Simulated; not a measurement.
**Geometry relaxation, with input and output: KBrO₃ (part 2 of 2)**

Continued. System: KBrO₃ (R3m, 5 atoms in the cell). Method: DFT PBE, scalar-relativistic, plane waves, PAW, no spin polarisation; cutoff 420 eV, 6×6×6 k-mesh, Gaussian smearing of 0.02 eV. The structure derives from an entry of the Crystallography Open Database.

Geometry of the input (Å; fractional positions):
```
3.0387  1.7544  2.8650
-3.0387  1.7544  2.8650
0.0000  -3.5088  2.8650
K  0.0055  0.0055  0.0055
Br 0.5047  0.5047  0.5047
O  0.5711  0.5711  0.1325
O  0.1325  0.5711  0.5711
O  0.5711  0.1325  0.5711
```

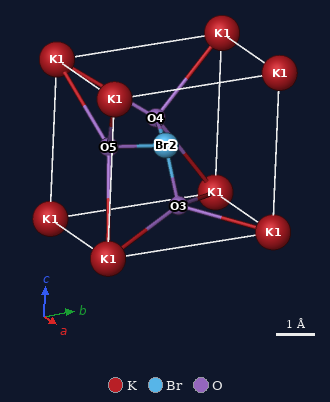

Fig. 1: The geometry at step 4 of the log (ball-and-stick view of the cell of the calculation, seen slightly off an axis; atoms are numbered from 1 in the order of the input).

Output, continued
```
relax step   8: F+E_penalty+E_count = -6018.97711672 eV  Δ(F+E_penalty+E_count) = +6.173e-4 eV  max|allowed force component| = 2.839e-3 eV/Å  Δτ_max = 0.0045 Å  P = -0.002 GPa  Ω = 93.574 Å³  energy of the carried Pulay correction = -7.085e-4 eV  (6 SCF iters, dr2 threshold 1.58e-8 eV, accepted)
iter 1 solved again at ethr=5.89e-7 eV; its pass at ethr=3.10e-3 eV (dr2=2.00e-4 eV) is discarded
SCF iter   1: F=—  HF=-6018.977795 eV  |F-HF|=—  |Δ(HF+E_count)|=         —  Δρ=4.59e-5  dr2=1.75e-7  ethr=5.89e-7  ⟨swp⟩=4.0  Hψ=6234  notcnv=0
eigensolver tolerance schedule: the retry pair's looser diagonalisation over-reported the residual by 1143.02 of it (diagonalisation noise at 0.28 of the residual, at the tolerance the schedule requests for it); recorded, not acted on — ethr = c·dr2/N_el stays at c = 1.0e-1
preconditioner: auto → Resta (q_TF=auto, 2.305 Å⁻¹)  ε∞=3.3  [insulator: Δε(μ)=3.986 eV  Ē_g=14.244 eV  σ=0.020 eV  W_gap=1.00  n_scr=20 (ndim 8)  ℏωp=21.7 eV  f_vac=0.107  D(μ)=0.00/eV (n_scr^D=0)  ε∞_Penn≈3.3]
SCF iter   2: F=—  HF=-6018.977895 eV  |F-HF|=—  |Δ(HF+E_count)|=   9.91e-5  Δρ=2.31e-5  dr2=6.53e-8  ethr=5.15e-10  ⟨swp⟩=3.7  Hψ=1645  notcnv=0
SCF iter   3: F=—  HF=-6018.977904 eV  |F-HF|=—  |Δ(HF+E_count)|=   9.72e-6  Δρ=1.08e-5  dr2=8.44e-9  ethr=1.92e-10  ⟨swp⟩=2.1  Hψ=954  notcnv=0
SCF iter   4: F=—  HF=-6018.977907 eV  |F-HF|=—  |Δ(HF+E_count)|=   2.67e-6  Δρ=7.54e-7  dr2=4.74e-10  ethr=2.48e-11  ⟨swp⟩=2.0  Hψ=1215  notcnv=0
SCF iter   5: F=—  HF=-6018.977907 eV  |F-HF|=—  |Δ(HF+E_count)|=  4.55e-10  Δρ=3.21e-7  dr2=1.01e-10  ethr=1.39e-12  ⟨swp⟩=2.1  Hψ=1045  notcnv=0
SCF iter   6: F=-6018.977907 eV  HF=-6018.977907 eV  |F-HF|=1.36e-11  |Δ(HF+E_count)|=  6.64e-11  Δρ=6.00e-8  dr2=6.33e-12  ethr=1.00e-12  ⟨swp⟩=6.2  Hψ=3483  notcnv=0
SCF 9 converged in 6 iterations: F = -6018.977907 eV  dr2 = 6.33e-12
relax step   9: F+E_penalty+E_count = -6018.97790694 eV  Δ(F+E_penalty+E_count) = -7.902e-4 eV  max|allowed force component| = 2.757e-3 eV/Å  Δτ_max = 0.0000 Å  P = +0.001 GPa  Ω = 93.574 Å³  stress off target by 2.36e-2 GPa  SCF on the basis re-selected at this cell (its energy is not comparable with the rows above)  (6 SCF iters)
```

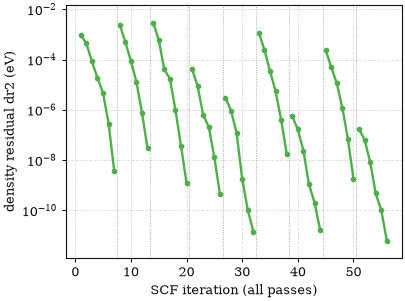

Fig. 2: Convergence of the self-consistent field: density residual dr2 against the SCF iteration. The dotted lines part the SCF passes of the relaxation: geometry steps, rejected trials and re-solves on a re-selected basis. The 9 passes take 6 to 7 iterations each, 56 in all.

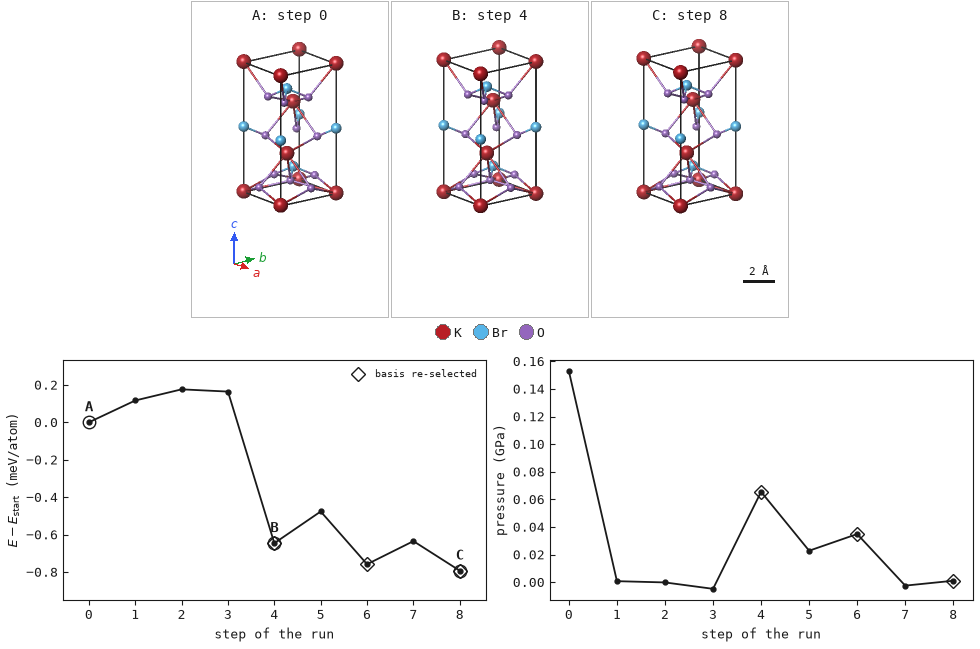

Fig. 3: Frames of the relaxation (ball-and-stick view of the cell 3 times as large as that of the calculation, set on its symmetry axes, seen slightly off an axis) above the curves, on which the letters mark them (the first geometry is step 0 here and step 1 in the log).

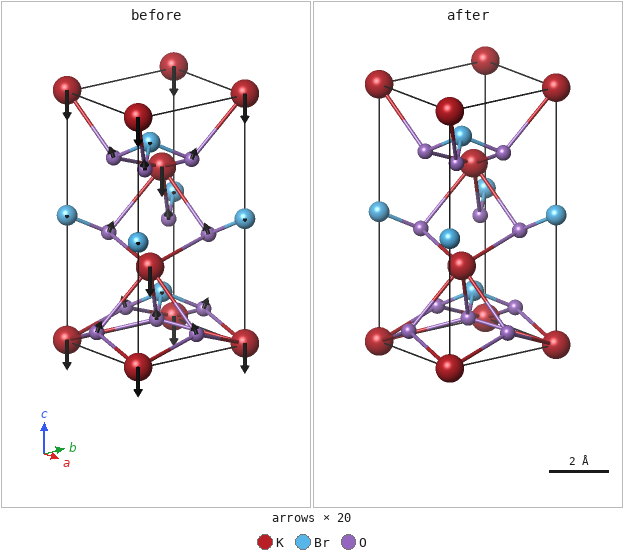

Fig. 4: Before (left) and after (right) the relaxation, at one scale (ball-and-stick view of the cell 3 times as large as that of the calculation, set on its symmetry axes, seen slightly off an axis). The black arrows give the displacements (without the part carried along by the change of the cell), magnified 20 times. Over 5 geometry steps the energy falls by 0.6 meV per atom. Largest force component: 0.03 eV/Å at the start, 0.0028 eV/Å at the end. The pressure goes from 0.15 to 0.00 GPa. 2 further SCFs at an unchanged geometry re-selected the plane-wave basis for the new cell. The atom that moves furthest relative to the cell is K1 (0.053 Å). Largest moves by element: K 0.053 Å, O 0.021 Å, Br 0.006 Å. The drawn cell changes as follows: a = b 6.077 → 6.051 Å (−0.4 %), c 8.595 → 8.852 Å (+3.0 %); the volume changes by +2.1 %. Among the contacts that change: K1–O3 2.898 → 2.880 Å. Among the angles that change: K1–O3–K1 151.6° → 148.3°. The space group stays R3m (No. 160). The energy change given includes the shifts at the re-selections in mid-walk, which come without any move. A last SCF at the same geometry on a re-selected plane-wave basis shifts the energy by −0.2 meV per atom. (Atoms are counted from 1 in the order of the input.)

```
basis re-selected at this cell: Δ(F+E_penalty+E_count) = -7.902e-4 eV, ΔP = +0.004 GPa vs the last step (what re-selecting the basis moved, of the pressure what is left beyond the Pulay correction that the steps carried, after the strain that the cell walked since its last selection, with what the two solves' SCF thresholds leave and, on support functions, any second-order correction that the steps lacked; it is no measure of the basis error at this ecutwfc). This SCF's stress stands 2.36e-2 GPa from its target on what of the cell is left free (relax.cell.stress_tol is 5.00e-2 GPa) and its largest allowed force component is 2.76e-3 eV/Å (relax.f_tol is 5.00e-3 eV/Å): within both
SCF converged after 6 iterations
Free energy (F): -6018.977907 eV
Harris-Foulkes:  -6018.977907 eV  (|F-HF|=1.36e-11)
Internal energy: -6018.977907 eV  (E = F + TS)
E sigma→0 (E₀):  -6018.977907 eV
Fermi energy:    4.265269 eV
--- Per-component energies (eV) ---
  E_band       = -226.057074
  E_kinetic    = 906.860622
  E_local      = -2129.140580  (includes V_loc(G=0)·N_el)
  E_nonlocal   = 226.519103
  E_hartree    = 731.855249
  E_xc         = -617.769408
  E_vxc        = -547.282597  (∫ρ·V_xc dr)
  E_paw        = -3502.578560  (= ΣΔE_a)
  E_vpaw       = -146.731183  (= ΣTr[D̂ρ^β])
  E_aug_tail   = 0.007082  (compensation charges beyond the density's cutoff)
  E_ewald      = -1634.731415
  E_smearing   = -0.000000  (= −TS)
  E_closure    = 0.000000  (closes the sum)
  Σ components = -6018.977907   (vs F -6018.977907, Δ=0.00e0)
--- Forces (eV/Å), atoms counted from 1 ---
  atom   1  K      0.00000000     0.00000000     0.00008521
  atom   2  Br    -0.00000000    -0.00000000    -0.00275707
  atom   3  O     -0.00000000    -0.00271385     0.00088979
  atom   4  O      0.00235027     0.00135693     0.00088979
  atom   5  O     -0.00235027     0.00135693     0.00088979
  max |Σ_I F_I| component: 2.50e-6 eV/Å
--- Stress (GPa, compression-positive) ---
       -0.010235      -0.000000      -0.000000
       -0.000000      -0.010235      -0.000000
        0.000000      -0.000000       0.023604
  P = ⅓ Tr σ = 0.0010 GPa (0.010 kbar)
--- Band table (eV; the first three rows and the last of 32) ---
  k-point 0: bands = ["-25.2498", "-19.4519", "-15.1686", "-15.1686", "-8.9371", "-8.7175", "-8.7175", "-8.6212", "-3.7009", "-3.7009", "-3.5790", "0.7143", "0.7143", "1.3045", "1.3045", "1.4842", "1.8944", "7.5356", "8.5210", "8.5210", "8.6608", "10.8285"]
  k-point 1: bands = ["-25.2490", "-19.4395", "-15.1970", "-15.1671", "-9.0067", "-8.7212", "-8.7195", "-8.6086", "-3.8118", "-3.6809", "-3.2598", "0.6750", "0.6890", "1.1669", "1.2868", "1.5959", "1.8497", "7.6834", "8.2270", "8.5067", "8.8368", "10.9562"]
  k-point 2: bands = ["-25.2472", "-19.4144", "-15.2542", "-15.1641", "-9.1330", "-8.7282", "-8.7235", "-8.5879", "-3.8249", "-3.6400", "-2.8368", "0.5263", "0.6377", "1.1300", "1.2518", "1.6973", "1.7610", "7.4029", "8.1589", "8.4829", "9.3409", "11.0542"]
  k-point 31: bands = ["-25.2415", "-19.3036", "-15.2859", "-15.2859", "-9.7495", "-8.7705", "-8.7705", "-8.7087", "-2.8449", "-2.8416", "-2.8416", "0.2677", "0.2677", "1.6454", "1.6454", "2.1127", "2.2722", "6.2584", "6.2584", "6.5326", "10.6017", "12.1028"]
--- Relaxed structure (6 steps of the walk, 6 accepted, 3 SCFs on fresh bases) ---
  F+E_penalty+E_count = -6018.97790694 eV   max|allowed force component| = 2.757e-3 eV/Å   (the final SCF, on the basis selected at the relaxed cell)
  cell:  # Å, volume = 93.5736 Å³
    - [3.0256342961473908, 1.7468507753500602, 2.950732394143692]
    - [-3.0256342961473908, 1.7468507753500602, 2.950732394143692]
    - [3.2741238415073763e-18, -3.49370155070012, 2.950732394143692]
  atoms:
    - { symbol: K, position: [-0.0004243657760554872, -0.00042436577605548654, -0.0004243657760554861] }
    - { symbol: Br, position: [0.5040696843569265, 0.5040696843569265, 0.5040696843569265] }
    - { symbol: O, position: [0.5741402269554101, 0.5741402269554101, 0.13307422750830866] }
    - { symbol: O, position: [0.1330742275083085, 0.5741402269554101, 0.5741402269554101] }
    - { symbol: O, position: [0.5741402269554101, 0.1330742275083085, 0.5741402269554101] }
```

Trajectory as extended XYZ (Å, eV, eV/Å), 9 frames, from step=1 to step=9
```
5
Lattice="3.0387 1.7544 2.8650 -3.0387 1.7544 2.8650 0.0000 -3.5088 2.8650" Properties=species:S:1:pos:R:3:forces:R:3 step=1 energy=-6018.97394 pressure_GPa=0.15
K     0.0000    0.0000    0.0477    0.0000   0.0000  -0.0102
Br    0.0000    0.0000    4.3381    0.0000   0.0000  -0.0298
O     0.0000    1.5389    3.6521    0.0000   0.0064   0.0133
O    -1.3327   -0.7694    3.6521   -0.0056  -0.0032   0.0133
O     1.3327   -0.7694    3.6521    0.0056  -0.0032   0.0133
5
Lattice="3.0394 1.7548 2.8905 -3.0394 1.7548 2.8905 0.0000 -3.5095 2.8905" Properties=species:S:1:pos:R:3:forces:R:3 step=2 energy=-6018.97336 pressure_GPa=0.00
K     0.0000    0.0000    0.0314    0.0000   0.0000  -0.0092
Br    0.0000    0.0000    4.3748    0.0000   0.0000  -0.0168
O     0.0000    1.5398    3.6907    0.0000   0.0037   0.0086
O    -1.3335   -0.7699    3.6907   -0.0032  -0.0018   0.0086
O     1.3335   -0.7699    3.6907    0.0032  -0.0018   0.0086
5
Lattice="3.0315 1.7503 2.9165 -3.0315 1.7503 2.9165 0.0000 -3.5005 2.9165" Properties=species:S:1:pos:R:3:forces:R:3 step=3 energy=-6018.97306 pressure_GPa=-0.00
K     0.0000    0.0000    0.0100    0.0000   0.0000   0.0028
Br    0.0000    0.0000    4.4132    0.0000   0.0000   0.0128
O     0.0000    1.5407    3.7316    0.0000  -0.0030  -0.0052
O    -1.3343   -0.7704    3.7316    0.0026   0.0015  -0.0052
O     1.3343   -0.7704    3.7316   -0.0026   0.0015  -0.0052
5
Lattice="3.0314 1.7502 2.9162 -3.0314 1.7502 2.9162 0.0000 -3.5004 2.9162" Properties=species:S:1:pos:R:3:forces:R:3 step=4 energy=-6018.97312 pressure_GPa=-0.00
K     0.0000    0.0000    0.0126    0.0000   0.0000   0.0000
Br    0.0000    0.0000    4.4128    0.0000   0.0000  -0.0040
O     0.0000    1.5403    3.7302    0.0000   0.0004   0.0013
O    -1.3339   -0.7701    3.7302   -0.0003  -0.0002   0.0013
O     1.3339   -0.7701    3.7302    0.0003  -0.0002   0.0013
5
Lattice="3.0314 1.7502 2.9162 -3.0314 1.7502 2.9162 0.0000 -3.5004 2.9162" Properties=species:S:1:pos:R:3:forces:R:3 step=5 energy=-6018.97717 pressure_GPa=0.07
K     0.0000    0.0000    0.0126    0.0000   0.0000   0.0000
Br    0.0000    0.0000    4.4128    0.0000   0.0000  -0.0055
O     0.0000    1.5403    3.7302    0.0000   0.0009   0.0018
O    -1.3339   -0.7701    3.7302   -0.0008  -0.0005   0.0018
O     1.3339   -0.7701    3.7302    0.0008  -0.0005   0.0018
5
Lattice="3.0272 1.7478 2.9393 -3.0272 1.7478 2.9393 0.0000 -3.4955 2.9393" Properties=species:S:1:pos:R:3:forces:R:3 step=6 energy=-6018.97632 pressure_GPa=0.02
K     0.0000    0.0000    0.0009    0.0000   0.0000   0.0009
Br    0.0000    0.0000    4.4461    0.0000   0.0000  -0.0008
O     0.0000    1.5406    3.7644    0.0000   0.0009   0.0000
O    -1.3342   -0.7703    3.7644   -0.0008  -0.0004   0.0000
O     1.3342   -0.7703    3.7644    0.0008  -0.0004   0.0000
5
Lattice="3.0272 1.7478 2.9393 -3.0272 1.7478 2.9393 0.0000 -3.4955 2.9393" Properties=species:S:1:pos:R:3:forces:R:3 step=7 energy=-6018.97773 pressure_GPa=0.03
K     0.0000    0.0000    0.0009    0.0000   0.0000   0.0010
Br    0.0000    0.0000    4.4461    0.0000   0.0000  -0.0014
O     0.0000    1.5406    3.7644    0.0000   0.0011   0.0001
O    -1.3342   -0.7703    3.7644   -0.0010  -0.0006   0.0001
O     1.3342   -0.7703    3.7644    0.0010  -0.0006   0.0001
5
Lattice="3.0256 1.7469 2.9507 -3.0256 1.7469 2.9507 0.0000 -3.4937 2.9507" Properties=species:S:1:pos:R:3:forces:R:3 step=8 energy=-6018.97712 pressure_GPa=-0.00
K     0.0000    0.0000   -0.0038    0.0000   0.0000   0.0001
Br    0.0000    0.0000    4.4621    0.0000   0.0000  -0.0025
O     0.0000    1.5410    3.7809    0.0000  -0.0028   0.0008
O    -1.3345   -0.7705    3.7809    0.0025   0.0014   0.0008
O     1.3345   -0.7705    3.7809   -0.0025   0.0014   0.0008
5
Lattice="3.0256 1.7469 2.9507 -3.0256 1.7469 2.9507 0.0000 -3.4937 2.9507" Properties=species:S:1:pos:R:3:forces:R:3 step=9 energy=-6018.97791 pressure_GPa=0.00
K     0.0000    0.0000   -0.0038    0.0000   0.0000   0.0001
Br    0.0000    0.0000    4.4621    0.0000   0.0000  -0.0028
O     0.0000    1.5410    3.7809    0.0000  -0.0027   0.0009
O    -1.3345   -0.7705    3.7809    0.0024   0.0014   0.0009
O     1.3345   -0.7705    3.7809   -0.0024   0.0014   0.0009
```

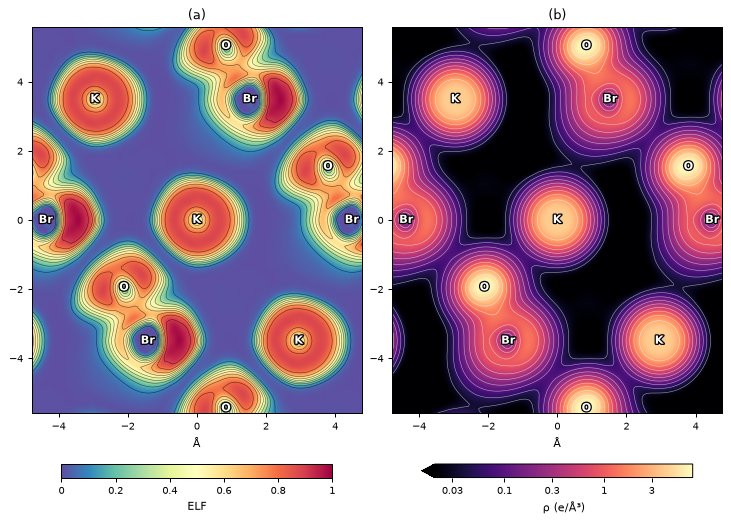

Fig. 5: (a) electron localisation function; (b) valence pseudo-density on the (110) plane of the conventional cell. Atoms in the plane: K, Br and O. Br–O (1.68 Å): ρ is about 1.5 e/Å³ halfway; the ELF peaks at about 0.80 between the atoms, which marks localised, shared-pair bonding. K–O (2.88 Å): the density is about 0.08 e/Å³ at the midpoint; the ELF is about 0.05 at the midpoint (a closed-shell, largely ionic contact). Away from the nuclei the density in this plane falls to 0.006 e/Å³ at its lowest. The strong features right at K lie inside the PAW spheres (semicore, d or f shells) and say nothing about bonding. In a PAW calculation such maps are meaningful between the atoms, not at the nuclei.

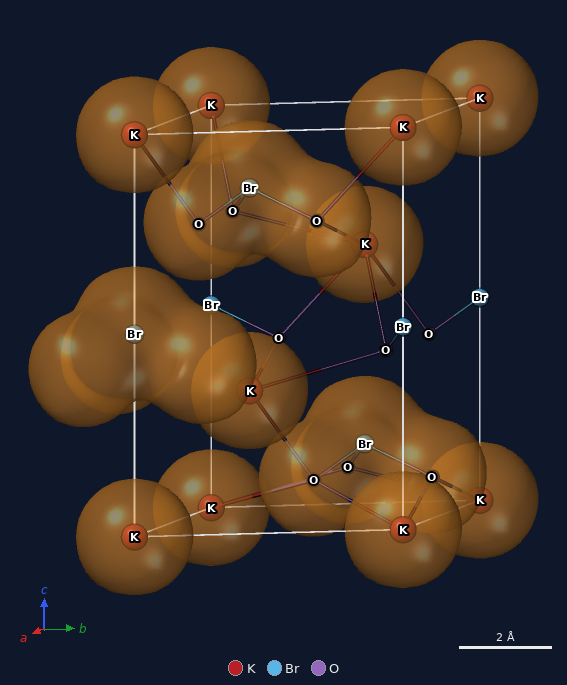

Fig. 6: Isosurface of the valence electron density at 0.1 e/Å³ (orange), seen slightly off an axis. Sticks mark near contacts. The outline is the cell set on symmetry axes. At this value the density breaks into separate islands; it holds about 95 % of the electrons treated as valence (semicore included). It is pinched off along the K–O (2.88 Å) and K–O (3.15 Å) contacts. On the grid the lowest density along these lines, outside the cores, is 1.5 e/Å³ (Br–O, 1.68 Å), 0.08 e/Å³ (K–O, 2.88 Å) and 0.05 e/Å³ (K–O, 3.15 Å).

Results in brief

```tsv
quantity	value
outcome	converged
space group (tolerance 0.01 Å)	R3m (160)
electrons treated	34
free energy	−6018.9779 eV
Fermi energy	4.265 eV
gap on the k-point mesh	3.99 eV
pressure	0.00 GPa
final volume	93.57 Å³
largest force (length of the vector) at the end	0.003 eV/Å
final cell	a = 4.573 Å, b = 4.573 Å, c = 4.573 Å, α = 82.85°, β = 82.85°, γ = 82.85°
hardware	1 thread of Intel Xeon @ 2.50GHz (Skylake/Cascade Lake), 96 GiB of memory available, shared host
wall time	63 s
peak memory	0.42 GiB
```
